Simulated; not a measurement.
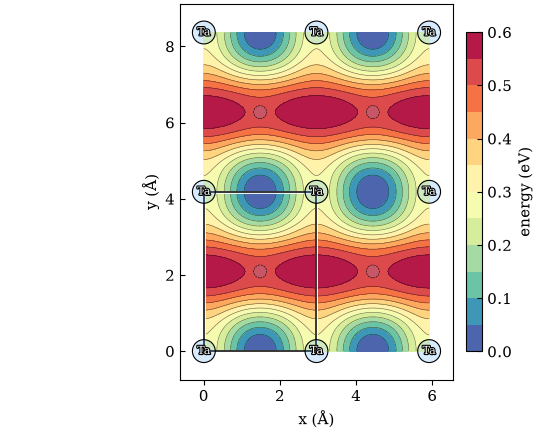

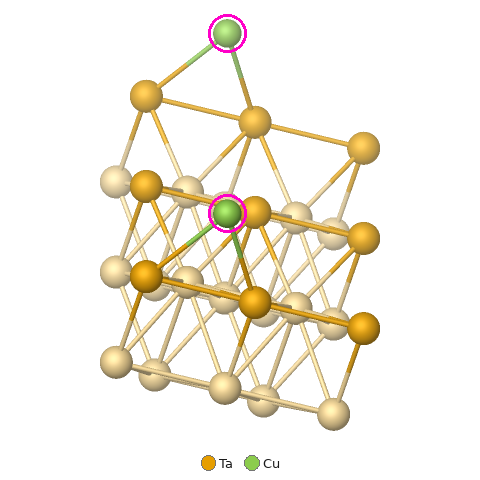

Energy landscape of Cu on a Ta(110) slab cut from the Fm-3m phase, its upper half relaxed before the scan (16 atoms of substrate and one adsorbate in a 2 × 2 cell). 
- Cu is moved over the surface cell at a fixed height above a rigid substrate; the origin of the map has the adsorbate above Ta13; the height is held at 2.50 Å.
- Places are given modulo a cell vector. The map is drawn in real space over the plane of the surface.
- The grid has 6 × 10 points; 24 points were computed and 36 follow by symmetry.
- Places are given in fractions of the 1 × 1 surface cell.
- Energies are in eV, from the lowest grid point.
- The runs have no spin polarisation, so an open-shell adsorbate far from the surface lies too high. At a fixed height the lowest place need not be the adsorption site.
- Method: DFT PBE+D3(BJ), scalar-relativistic, plane waves, PAW. Settings: cutoff 420 eV, k-mesh 5×4×1, gaussian smearing 0.1 eV, no spin polarisation.

In the figure: filled contours, labelled circles for the atoms of the top layer and small ones for the second layer, the outline of one cell of the 2 × 2 shown. Between grid points the surface is interpolated. The second picture is the structure at the lowest point; rings mark the moved atoms.

**Where are the wells?**

The lowest grid point is at a bridge site between two Ta atoms, (3/6, 0/10) of the cell vectors. It is the only kind of minimum in the scanned range. The highest grid point, the trough between two rows of top atoms, (0/6, 5/10) of the cell vectors, lies 0.594 eV above the lowest. On the interpolated surface the easiest way out of the lowest well to its copy in the next cell or period passes a barrier of about 0.29 eV. At the lowest point the adsorbate has 2 Ta at 2.90 Å as nearest neighbours, at the highest 2 Ta at 3.26 Å.

Each point was launched as `dft run input.yaml --threads 4 --pin off --max-ram 12288MiB --backend cpu --events-out ev --progress --plain --runs-dir out`. Time for the 24 points that were run: 24 min on 4 threads of Intel(R) Xeon(R) 6975P-C (Granite Rapids), with other jobs on the host.

PAW datasets: the set soft_1.
